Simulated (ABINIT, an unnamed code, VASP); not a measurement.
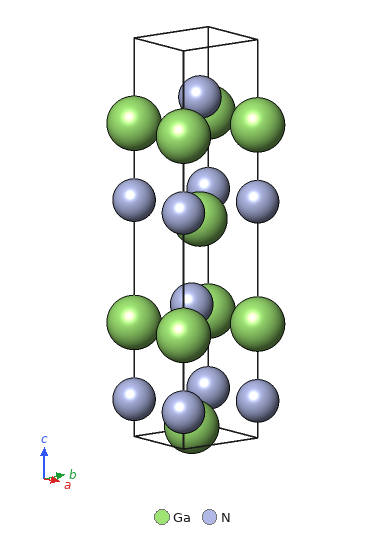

GaN, space group P6₃mc (No. 186), a = 3.212 Å, b = 3.212 Å, c = 10.357 Å, α = 90.00°, β = 90.00°, γ = 120.00°. The structure above is drawn in spheres-only style and viewed slightly off an axis. Atoms at the boundary of the conventional unit cell (the box) are drawn once for each face, edge or corner they touch. The cell is a structure listed in the Materials Project.

One fixed geometry in three programs or potential sets. Alike in all runs: functional PBE; k mesh 10 × 10 × 3 on the run's cell of 8 atoms; occupations fermi-dirac, width 0.05 eV; no spin polarisation; no spin-orbit coupling.

```tsv
program	gap (eV)	pressure (GPa)
unnamed code (unnamed-code PAW)	?	?
VASP (PBE potentials, release 64 Ga_d, N)	0.82	-0.1
ABINIT (JTH PAW PBE v2.0)	0.81	0.3
```

> What does the unnamed code (unnamed-code PAW) give?

A gap of 0.81 eV and a pressure of -0.1 GPa. The other rows span 0.81 to 0.82 eV and -0.1 to 0.3 GPa.

Gaps are the least found among the computed k-points; where the band edges lie elsewhere, the true gap is smaller, at times by an eV. Plane-wave pressures hold the error of each finite cutoff.

Notes on single rows: unnamed code (unnamed-code PAW): the pressure holds a Pulay correction of +0.5 GPa for the finite cutoff.

Caveat: semilocal functionals give gaps below the measured ones.

Run times:

|  | unnamed code | VASP | ABINIT |
| --- | --- | --- | --- |
| wall time | 1.3 s | – | – |
| run on | 4 threads | 1 core | 1 thread |
| processor | Intel Xeon Platinum 8488C (Sapphire Rapids) | Intel Xeon Platinum 8488C (Sapphire Rapids) | Arm Neoverse V2 |
| launch command | `dft run input.yaml --threads 4 --pin off --max-ram 10240MiB --backend cpu --events-out ev --progress --plain --runs-dir out` | `mpirun -np 1 vasp_std > vasp.out` | `abinit run.abi > log 2>&1` |

Each time is that of a single run on a shared host, so it is rough. A time includes anything else that the run computed. The unnamed code was a development build.
